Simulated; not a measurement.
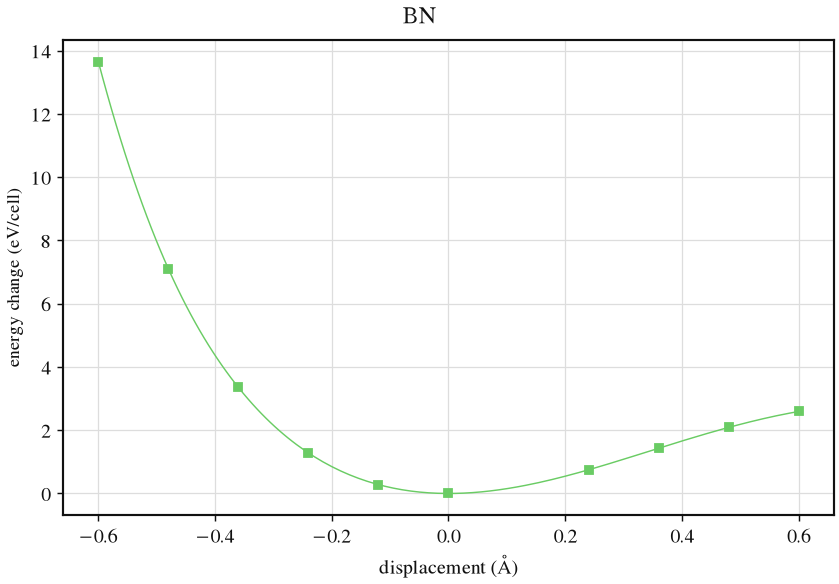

Plotted: energy change against displacement for BN, space group P6_3mc (No. 186).

Structure:
```xyz
4
Lattice="2.5546 0.0000 0.0000 -1.2773 2.2123 0.0000 0.0000 0.0000 4.2245" Properties=species:S:1:pos:R:3 pbc="T T T"
B     1.2773    0.7374    4.2237
B     0.0000    1.4749    2.1114
N     1.2773    0.7374    2.6411
N     0.0000    1.4749    0.5289
```

Computed with an electronic-structure code: one atom of a crystal moved along a line, all else fixed, by plane-wave density functional theory with PAW datasets, free energies less that of the undisturbed cell; scalar-relativistic. Level: PBE, no spin polarisation.

| setting | value |
| --- | --- |
| wave cutoff | 420 eV |
| k mesh | 12×12×6 |
| occupations | Gaussian |
| smearing width | 0.05 eV |
| k shift | (0, 0, 0) (mesh steps) |
| start | relaxed |
| moved atom | 1 |
| direction | (0, 0, 1) (Cartesian unit vector) |

Question: Is the given structure stable along this path?

Answer: Yes: the energy rises on both sides of the starting structure, which is therefore a minimum along this path.

Question: What does the calculation give for the harmonic force constant k (E = k x²/2 near the start)?

Answer: 34.1 eV/Å².

Limits of the calculation: atoms far too close at some points of the scan; gap closes along the scan on a mesh chosen for the insulator; no spin polarisation, a magnetic state may lie lower.

The computed values:

| displacement (Å) | energy change (eV/cell) |
| --- | --- |
| −0.60 | 13.7 |
| −0.48 | 7.1 |
| −0.36 | 3.4 |
| −0.24 | 1.3 |
| −0.12 | 0.3 |
| 0.00 | 0.0 |
| 0.24 | 0.7 |
| 0.36 | 1.4 |
| 0.48 | 2.1 |
| 0.60 | 2.6 |

Cost: 10 of the runs behind this (PBE single point; inputs of 4 atoms) took 1.5 to 6.1 s of wall time each (median 3.7 s), on 1 to 2 threads of Arm Neoverse V1 or Intel Xeon Platinum 8259CL (Skylake/Cascade Lake). Launch command of the longest: `dft run input.yaml --threads 1 --pin off --max-ram 2560MiB --backend cpu --events-out ev --progress --plain --runs-dir out`. The hosts were shared with other jobs. The program was a development build.
